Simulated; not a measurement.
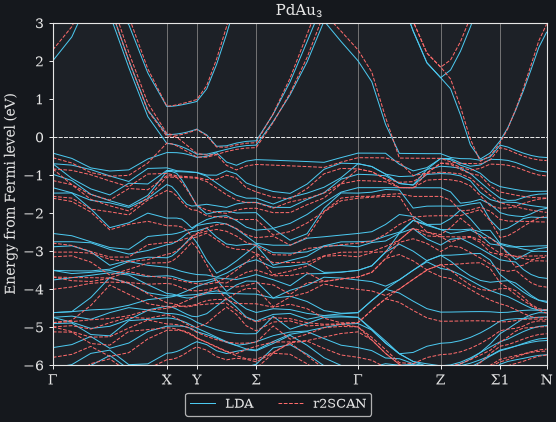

Band structures of PdAu₃, space group I4/mmm (No. 139), 4 atoms in the primitive cell (a = 4.105 Å, c = 8.005 Å (tetragonal axes)), by two methods on the same cell. Each is counted from its own Fermi level.

### How do the methods compare?

Both give a metal. Levels within 1 eV of the Fermi level in either run differ by 0.11 eV on average and by 0.25 eV at most (at X). Filled levels 1 to 5 eV under it lie 0.20 eV higher on average in LDA than in r2SCAN.

Settings. LDA: all-electron LAPW, no spin polarisation, no spin-orbit coupling, 9×9×9 k mesh, Fermi-Dirac smearing of 0.05 eV. r2SCAN: all-electron LAPW, no spin polarisation, no spin-orbit coupling, 9×9×9 k mesh, Fermi-Dirac smearing of 0.05 eV.

In reduced coordinates of the cell that was run, X is (0, 0, 0.5), Y is (−0.131, 0.131, 0.5), Σ is (−0.316, 0.316, 0.316), Z is (0.5, 0.5, −0.5), Σ1 is (0.316, 0.684, −0.316) and N is (0, 0.5, 0). The cell is at −0 GPa in r2SCAN and −10 GPa in LDA. Spin-orbit coupling is left out, which matters for Au. The cell comes from a database of computed structures, and whether it is the stable form of this composition wasn't checked.

Wall times with 4 atoms in the input: r2SCAN band structure, 2.6 min; LDA band structure, 2.7 min. They ran on 2 threads of Intel Xeon at 2.5 GHz (Skylake/Cascade Lake). The times give a sense of scale, and aren't a controlled comparison. The hosts were shared, so the times are rough. The program was a development build.
